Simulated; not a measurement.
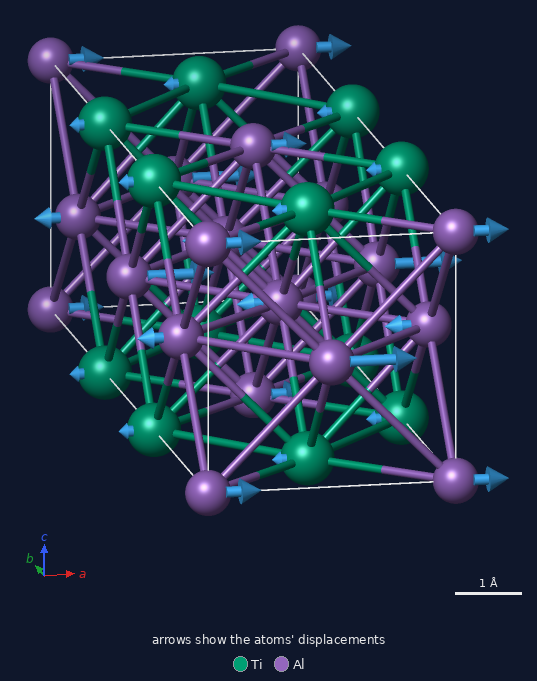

One vibrational mode of crystalline TiAl2 at the zone centre. The blue arrows give the relative displacements of the atoms. Style: ball-and-stick. Shown: the conventional cell (2 times the calculation's cell), slightly off an axis. Lengths and directions refer to the drawn axes.

Computed with an electronic-structure code, DFT LDA, scalar-relativistic, plane waves, PAW. Settings: plane-wave cutoff 420 eV; k-point mesh 10 × 10 × 10; occupations fermi dirac; smearing width 0.15 eV; no spin polarisation.

The frequencies depend somewhat on the k-mesh and the smearing.

Question: Give the symmetry, activity and frequency of this mode.

Answer: This is the B₃u mode at 246 cm⁻¹, optical level 4 of 14, counted from below (close levels taken together), infrared-active by symmetry. The Al (2c) and Al (2a) sublattices move against the Al (4j) and Ti sublattices, along a; the kinetic energy is shared as Al 91 %, Ti 9 %. In this calculation the crystal has no gap, so free carriers would screen its infrared response.

Timing: a run of the LDA phonon calculation behind this needed 5.6 min on 2 threads of Intel Xeon Platinum 8259CL (Skylake/Cascade Lake), with a peak memory of 1.8 GiB. The host was shared with other jobs. The program was a development build.
